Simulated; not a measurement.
# Geometry relaxation of Ta8N (part 3 of 3)

Continued. System: Ta8N (slab, 18 atoms in the cell). Method: DFT PBE+D3(BJ), scalar-relativistic, plane waves, PAW, no spin polarisation; cutoff 420 eV, 3×3×1 k-mesh, Gaussian smearing of 0.1 eV. The structure derives from an entry of the Crystallography Open Database. The input holds or restrains some coordinates. It belongs to a series of runs on one base structure; here: 1 N2 a cell, tilted, over a Ta atom of a lower plane.

Geometry of the input (Å; fractional positions):
```
5.9137  0.0000  0.0000
0.0000  5.9137  0.0000
0.0000  0.0000  25.0959
Ta 0.2500  0.2500  0.3188
Ta 0.2500  0.7500  0.3188
Ta 0.7500  0.2500  0.3188
Ta 0.7500  0.7500  0.3188
Ta 0.5000  0.5000  0.4021
Ta 0.5000  0.0000  0.4021
Ta 0.0000  0.5000  0.4021
Ta 0.0000  0.0000  0.4021
Ta 0.7500  0.7500  0.4910
Ta 0.7500  0.2500  0.4910
Ta 0.2500  0.7500  0.4910
Ta 0.2500  0.2500  0.4910
Ta 0.0000  0.0000  0.5718
Ta 0.0000  0.5000  0.5718
Ta 0.5000  0.0000  0.5718
Ta 0.5000  0.5000  0.5718
N  0.7500  0.7500  0.6530
N  0.7024  0.6362  0.6859
```

Output, continued
```
  k-point 4: bands = ["-64.4770", "-64.4596", "-64.4579", "-64.4414", "-64.4394", "-64.4010", "-64.3766", "-64.3510", "-64.1525", "-64.1377", "-64.1257", "-64.1179", "-64.0996", "-63.8945", "-63.8772", "-63.8036", "-31.3721", "-31.2401", "-31.1875", "-31.1789", "-31.1693", "-31.1653", "-31.1516", "-31.1455", "-31.1288", "-31.1249", "-31.1137", "-31.1046", "-31.0909", "-31.0705", "-31.0186", "-30.9940", "-30.9345", "-30.8843", "-30.8524", "-30.8329", "-30.8247", "-30.8161", "-30.8071", "-30.7775", "-30.7580", "-30.7456", "-30.7327", "-30.7233", "-30.6631", "-30.6361", "-30.6255", "-30.5916", "-30.5359", "-30.5123", "-30.5048", "-30.4969", "-30.4738", "-30.4569", "-30.4307", "-30.3948", "-30.3850", "-30.3006", "-30.2633", "-30.2387", "-30.2178", "-30.1469", "-30.1297", "-30.1053", "-15.2762", "-9.2039", "-3.5632", "-3.1086", "-3.0329", "-2.4762", "-1.2275", "-1.2027", "-0.9936", "-0.5764", "-0.3732", "-0.2339", "0.0630", "0.2049", "0.3204", "0.5083", "0.6367", "0.7213", "0.8088", "0.9573", "1.0875", "1.1369", "1.2617", "1.3269", "1.4263", "1.4802", "1.5788", "1.7673", "1.7871", "1.8742", "2.0173", "2.1818", "2.2387", "2.3032", "2.3499", "2.4234", "2.5123", "2.5661", "2.7302", "2.8976", "2.9822", "3.0284", "3.1194", "3.2609", "3.4352", "3.5947", "3.6827", "3.7720", "3.9040", "3.9233", "4.0129", "4.0823", "4.1659", "4.2450", "4.4251", "4.4697", "4.5565", "4.7863", "4.9892", "5.0258", "5.1213", "5.1916", "5.2521", "5.3755", "5.4315", "5.5484", "5.6276"]
--- Relaxed structure (29 steps of the walk, 28 accepted, 0 SCFs on fresh bases) ---
  F+E_penalty+E_count = -159680.45936786 eV   max|allowed force component| = 1.901e-2 eV/Å
  atoms:
    - { symbol: Ta, position: [0.24999999999999997, 0.24999999999999997, 0.31877710369999995] }
    - { symbol: Ta, position: [0.24999999999999997, 0.75, 0.31877710369999995] }
    - { symbol: Ta, position: [0.75, 0.24999999999999997, 0.31877710369999995] }
    - { symbol: Ta, position: [0.75, 0.75, 0.31877710369999995] }
    - { symbol: Ta, position: [0.49999999999999994, 0.49999999999999994, 0.40208956989999994] }
    - { symbol: Ta, position: [0.49999999999999994, 0.0, 0.40208956989999994] }
    - { symbol: Ta, position: [0.0, 0.49999999999999994, 0.40208956989999994] }
    - { symbol: Ta, position: [0.0, 0.0, 0.40208956989999994] }
    - { symbol: Ta, position: [0.7403639755700009, 0.7092683596134456, 0.492757094504662] }
    - { symbol: Ta, position: [0.7555386894188891, 0.21020910907890447, 0.49037679854378274] }
    - { symbol: Ta, position: [0.2485194725748941, 0.7991497695676865, 0.48891582859232013] }
    - { symbol: Ta, position: [0.25084794324104076, 0.3016615302484327, 0.4919058968569613] }
    - { symbol: Ta, position: [0.03044067362013013, -0.01407055635426085, 0.5715150257948947] }
    - { symbol: Ta, position: [-0.050519785071767506, 0.4688219395610578, 0.5765723076146191] }
    - { symbol: Ta, position: [0.5141035535277144, 0.06504259198932458, 0.5713691900739346] }
    - { symbol: Ta, position: [0.4370960770137149, 0.5878616693069082, 0.577358546074942] }
    - { symbol: N, position: [0.7447315503948527, 0.7840479573837258, 0.5892704174987522] }
    - { symbol: N, position: [0.7101081836220114, 0.5842533491803928, 0.6274103446658121] }
```

Trajectory as extended XYZ (Å, eV, eV/Å), 6 of the 29 frames kept, from step=1 to step=29
```
18
Lattice="5.9137 0.0000 0.0000 0.0000 5.9137 0.0000 0.0000 0.0000 25.0959" Properties=species:S:1:pos:R:3:forces:R:3 step=1 energy=-159676.82264
Ta    1.4784    1.4784    8.0000   -0.0056  -0.0102   0.5237
Ta    1.4784    4.4353    8.0000    0.0042   0.0083   0.4625
Ta    4.4353    1.4784    8.0000    0.0031   0.0009   0.4707
Ta    4.4353    4.4353    8.0000   -0.0012   0.0027   0.4868
Ta    2.9568    2.9568   10.0908   -0.0024   0.0106  -0.4707
Ta    2.9568    0.0000   10.0908    0.0071  -0.0185  -0.4525
Ta    0.0000    2.9568   10.0908   -0.0012   0.0195  -0.4656
Ta    0.0000    0.0000   10.0908   -0.0099  -0.0217  -0.4501
Ta    4.4353    4.4353   12.3221   -0.0210  -0.0772  -0.2502
Ta    4.4353    1.4784   12.3221    0.0620   0.0461  -0.0486
Ta    1.4784    4.4353   12.3221    0.0239   0.1057   0.0111
Ta    1.4784    1.4784   12.3221   -0.0192   0.0148  -0.0835
Ta    0.0000    0.0000   14.3488    0.0605  -0.1740   0.4121
Ta    0.0000    2.9568   14.3488    0.3202  -0.2067  -0.1308
Ta    2.9568    0.0000   14.3488   -0.3496   0.0453   0.0156
Ta    2.9568    2.9568   14.3488   -0.2678  -0.0842  -0.1573
N     4.4353    4.4353   16.3888    1.1602   2.6456  -2.6843
N     4.1538    3.7624   17.2123   -0.9631  -2.3062   2.8110
18
Lattice="5.9137 0.0000 0.0000 0.0000 5.9137 0.0000 0.0000 0.0000 25.0959" Properties=species:S:1:pos:R:3:forces:R:3 step=7 energy=-159678.59257
Ta    1.4784    1.4784    8.0000    0.0725   0.0352   0.5145
Ta    1.4784    4.4353    8.0000   -0.0694  -0.0110   0.3627
Ta    4.4353    1.4784    8.0000    0.0010  -0.0554   0.3433
Ta    4.4353    4.4353    8.0000   -0.0129  -0.0189   0.3769
Ta    2.9568    2.9568   10.0908    0.3003   0.3209  -0.3761
Ta    2.9568    0.0000   10.0908   -0.0097  -0.0024  -0.3518
Ta    0.0000    2.9568   10.0908    0.0267   0.0019  -0.3862
Ta    0.0000    0.0000   10.0908   -0.3829  -0.3095  -0.2513
Ta    4.3730    4.3925   12.3185   -0.1805  -0.0307  -0.3726
Ta    4.5108    1.4274   12.3710   -0.0965   0.0674   0.0216
Ta    1.3879    4.4877   12.3765    0.1153  -0.1168  -0.0235
Ta    1.5327    1.5343   12.2317    0.0431   0.0811  -0.0951
Ta   -0.2774   -0.2811   14.3837    0.1161   0.0205   0.7330
Ta    0.3494    2.5974   14.3907    0.2838   0.2716   0.2101
Ta    2.5850    0.3141   14.3206    0.0799   0.2636   0.0244
Ta    3.1345    3.1262   14.3961   -0.1363  -0.1406   0.4710
N     4.7212    4.4795   15.8505    0.8664   1.1056  -1.5584
N     4.0915    3.7295   16.5031   -1.0173  -1.4832   0.3579
18
Lattice="5.9137 0.0000 0.0000 0.0000 5.9137 0.0000 0.0000 0.0000 25.0959" Properties=species:S:1:pos:R:3:forces:R:3 step=12 energy=-159679.67907
Ta    1.4784    1.4784    8.0000    0.0568   0.0793   0.5618
Ta    1.4784    4.4353    8.0000   -0.0122   0.0422   0.3893
Ta    4.4353    1.4784    8.0000    0.0808  -0.1200   0.3207
Ta    4.4353    4.4353    8.0000   -0.0082  -0.0408   0.3296
Ta    2.9568    2.9568   10.0908    0.2517   0.2333  -0.4475
Ta    2.9568    0.0000   10.0908   -0.0960   0.0047  -0.2952
Ta    0.0000    2.9568   10.0908   -0.0554   0.3045  -0.4987
Ta    0.0000    0.0000   10.0908   -0.1183  -0.1528  -0.1911
Ta    4.3630    4.2993   12.2966    0.0828  -0.2795   0.0334
Ta    4.4637    1.3824   12.3505   -0.1313  -0.2697  -0.0162
Ta    1.4009    4.6121   12.3827    0.0343   0.1800  -0.1019
Ta    1.4950    1.6904   12.2665   -0.1036  -0.0075  -0.1141
Ta   -0.2444   -0.1263   14.4101    0.2211  -0.1511  -0.3521
Ta    0.0816    2.7893   14.4942    0.2456  -0.3655  -0.2283
Ta    2.5653    0.3050   14.2797    0.0169  -0.0120   0.0974
Ta    3.0021    3.0705   14.4160    0.3696   0.2777   0.2249
N     4.8486    4.3606   15.4644   -0.6847  -0.0853   0.6535
N     4.4930    3.1590   15.9278   -0.1509   0.3621  -0.3667
18
Lattice="5.9137 0.0000 0.0000 0.0000 5.9137 0.0000 0.0000 0.0000 25.0959" Properties=species:S:1:pos:R:3:forces:R:3 step=18 energy=-159680.03852
Ta    1.4784    1.4784    8.0000    0.0002   0.1549   0.3895
Ta    1.4784    4.4353    8.0000    0.0384   0.1591   0.2397
Ta    4.4353    1.4784    8.0000   -0.0016  -0.1969   0.4127
Ta    4.4353    4.4353    8.0000   -0.0109  -0.1478   0.3484
Ta    2.9568    2.9568   10.0908    0.0537  -0.0656  -0.2062
Ta    2.9568    0.0000   10.0908    0.1433  -0.0426  -0.4334
Ta    0.0000    2.9568   10.0908   -0.0646  -0.0306  -0.3100
Ta    0.0000    0.0000   10.0908   -0.1486   0.0401  -0.2924
Ta    4.4227    4.0274   12.3042   -0.0363   0.0801  -0.0539
Ta    4.4153    1.1361   12.3579    0.0485  -0.0896   0.0899
Ta    1.4617    4.7039   12.3071   -0.0233  -0.0815  -0.0494
Ta    1.4412    1.7454   12.3308   -0.1032   0.0286  -0.1245
Ta   -0.0393   -0.2244   14.4017    0.1279   0.1740  -0.0440
Ta   -0.1618    2.6639   14.5328    0.1588   0.1701  -0.2182
Ta    2.7507    0.3054   14.3675    0.4000  -0.0495   0.0389
Ta    2.8002    3.3076   14.4147   -0.0805  -0.0724   0.2413
N     4.6323    4.4854   15.4056   -0.2132   0.0062  -0.1948
N     4.2888    3.2555   15.8648   -0.2886  -0.0366   0.1659
18
Lattice="5.9137 0.0000 0.0000 0.0000 5.9137 0.0000 0.0000 0.0000 25.0959" Properties=species:S:1:pos:R:3:forces:R:3 step=23 energy=-159680.43764
Ta    1.4784    1.4784    8.0000    0.0012   0.1042   0.3872
Ta    1.4784    4.4353    8.0000    0.0456   0.1221   0.3005
Ta    4.4353    1.4784    8.0000   -0.0516  -0.1848   0.3932
Ta    4.4353    4.4353    8.0000    0.0357  -0.1889   0.3917
Ta    2.9568    2.9568   10.0908   -0.0058   0.1228  -0.2390
Ta    2.9568    0.0000   10.0908    0.1830  -0.0847  -0.4442
Ta    0.0000    2.9568   10.0908   -0.1369  -0.0041  -0.2437
Ta    0.0000    0.0000   10.0908   -0.0834   0.0955  -0.5348
Ta    4.3953    4.1339   12.3208    0.0126   0.0023   0.0117
Ta    4.4557    1.1994   12.3347   -0.0034   0.0184  -0.0200
Ta    1.4669    4.7194   12.2865    0.0459   0.0176   0.0240
Ta    1.4693    1.7792   12.3271   -0.0106  -0.0564   0.0496
Ta    0.1499   -0.0436   14.3428   -0.0174  -0.0319   0.0338
Ta   -0.2601    2.8224   14.4632    0.0732   0.0079  -0.0246
Ta    3.0108    0.3013   14.3563    0.0250   0.0050  -0.0300
Ta    2.6841    3.3710   14.4562   -0.0873   0.0524   0.0060
N     4.4288    4.6794   14.9878    0.0000   0.0083  -0.0692
N     4.2532    3.4853   15.7906   -0.0257  -0.0058   0.0077
18
Lattice="5.9137 0.0000 0.0000 0.0000 5.9137 0.0000 0.0000 0.0000 25.0959" Properties=species:S:1:pos:R:3:forces:R:3 step=29 energy=-159680.45937
Ta    1.4784    1.4784    8.0000   -0.0317   0.0964   0.3518
Ta    1.4784    4.4353    8.0000    0.0373   0.1124   0.3462
Ta    4.4353    1.4784    8.0000   -0.0538  -0.1809   0.3953
Ta    4.4353    4.4353    8.0000    0.0874  -0.2015   0.3949
Ta    2.9568    2.9568   10.0908   -0.0465   0.2144  -0.2444
Ta    2.9568    0.0000   10.0908    0.1930  -0.0727  -0.5139
Ta    0.0000    2.9568   10.0908   -0.0889  -0.0228  -0.1753
Ta    0.0000    0.0000   10.0908   -0.0961   0.0575  -0.5548
Ta    4.3783    4.1944   12.3662   -0.0017  -0.0080  -0.0062
Ta    4.4680    1.2431   12.3064   -0.0025  -0.0001  -0.0006
Ta    1.4697    4.7259   12.2698    0.0002  -0.0044  -0.0015
Ta    1.4834    1.7839   12.3448    0.0016   0.0070   0.0051
Ta    0.1800   -0.0832   14.3427    0.0066   0.0084  -0.0003
Ta   -0.2988    2.7725   14.4696    0.0016   0.0099   0.0015
Ta    3.0402    0.3846   14.3390    0.0021  -0.0070   0.0061
Ta    2.5848    3.4764   14.4893    0.0190   0.0018   0.0024
N     4.4041    4.6366   14.7883   -0.0147   0.0019   0.0016
N     4.1994    3.4551   15.7454   -0.0129  -0.0122  -0.0081
```

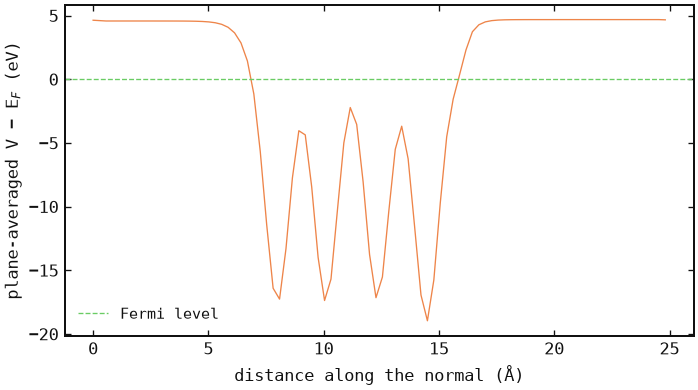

Fig. 1: Plane average of the electrostatic potential energy of an electron across the cell, from the Fermi level. The vacuum level lies 4.68 eV above the Fermi level on the upper side and 4.57 eV on the lower.

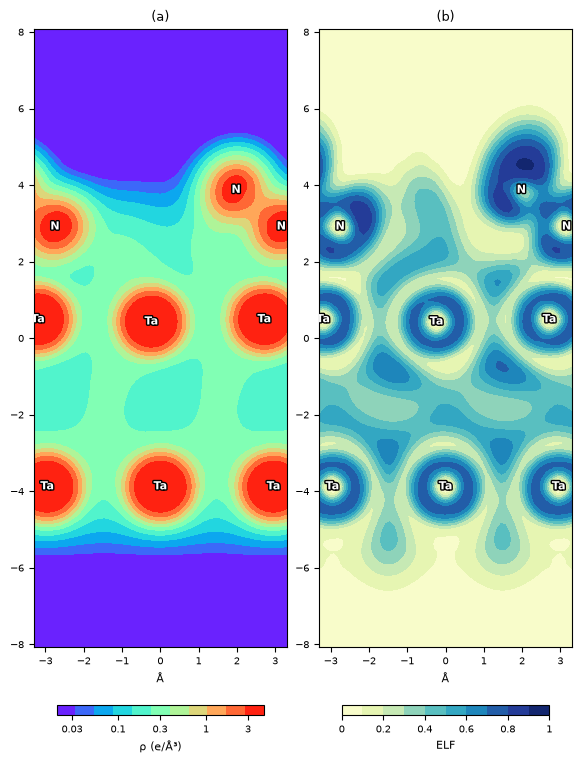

Fig. 2: (a) valence electron density; (b) ELF on the (100) plane of the calculation cell, a cut from vacuum to vacuum. The density dies away to nearly zero in the vacuum. The strong features right at Ta lie inside the PAW spheres (semicore, d or f shells) and say nothing about bonding. In a PAW calculation such maps are meaningful between the atoms, not at the nuclei.

Key numbers

| quantity | value |
| --- | --- |
| outcome | converged under the restraints of the input |
| electrons treated | 218 |
| free energy | −159680.4594 eV |
| work function, top face | 4.68 eV |
| work function, bottom face | 4.57 eV |
| Fermi energy | 3.568 eV |
| gap on the k-point mesh | none (metallic) |
| final volume | 877.64 Å³ |
| work function (upper face) | 4.68 eV |
| largest force (length of the vector) at the end, held atoms and coordinates included | 0.566 eV/Å |
| hardware | 4 threads of Intel Xeon (Granite Rapids), 16 GiB of memory available, shared host |
| wall time | 4.6 min (CPU time 18 min) |
| peak memory | 2.5 GiB |

Warnings of the run: the exchange-correlation potential is rough where the density is thin. Spin–orbit coupling is left out, which matters for Ta.
